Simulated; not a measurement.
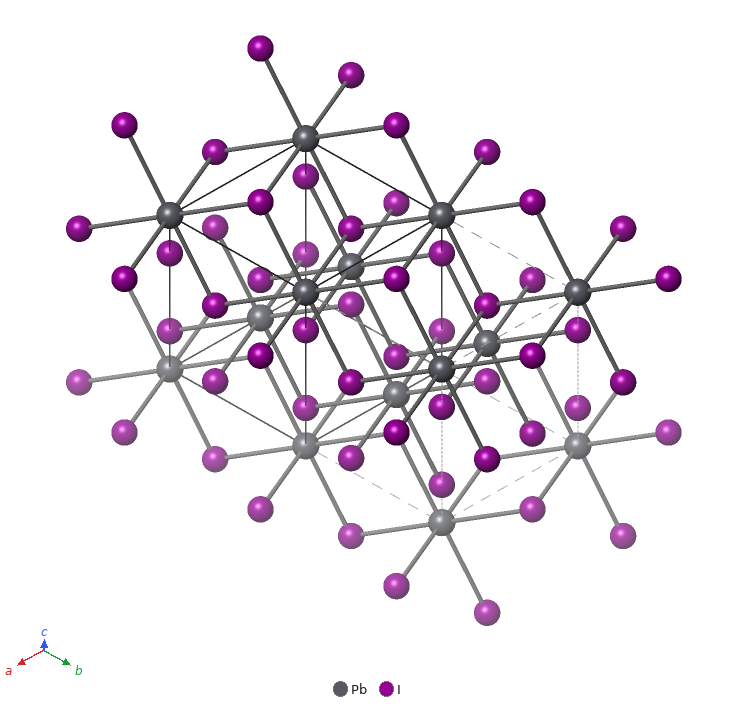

View along [111], drawn as a ball-and-stick model. The solid frame is a single conventional unit cell within a 1×2×1 block. Some atoms of the next cells are drawn as well.

The box has a = 4.545 Å, b = 4.545 Å, c = 21.430 Å, α = 90.00°, β = 90.00°, γ = 120.00°.

The composition is PbI2.

> Identify the Bravais lattice.

Rhombohedral (trigonal R) lattice; the crystal system is trigonal.

> What lies around Pb?

Six I in an octahedral arrangement at about 3.2 Å.

> What are the neighbours of I?

Each I has three Pb in a trigonal pyramidal arrangement at about 3.2 Å.

It derives from a structure based on an entry of the Crystallography Open Database. The structure drawn was relaxed with the program, DFT PBEsol, scalar-relativistic, plane waves, PAW.

Cost: the PBEsol cell relaxation behind this (3 atoms in its input) took 42 s of wall time on one thread (processor not recorded). The program was a development build.
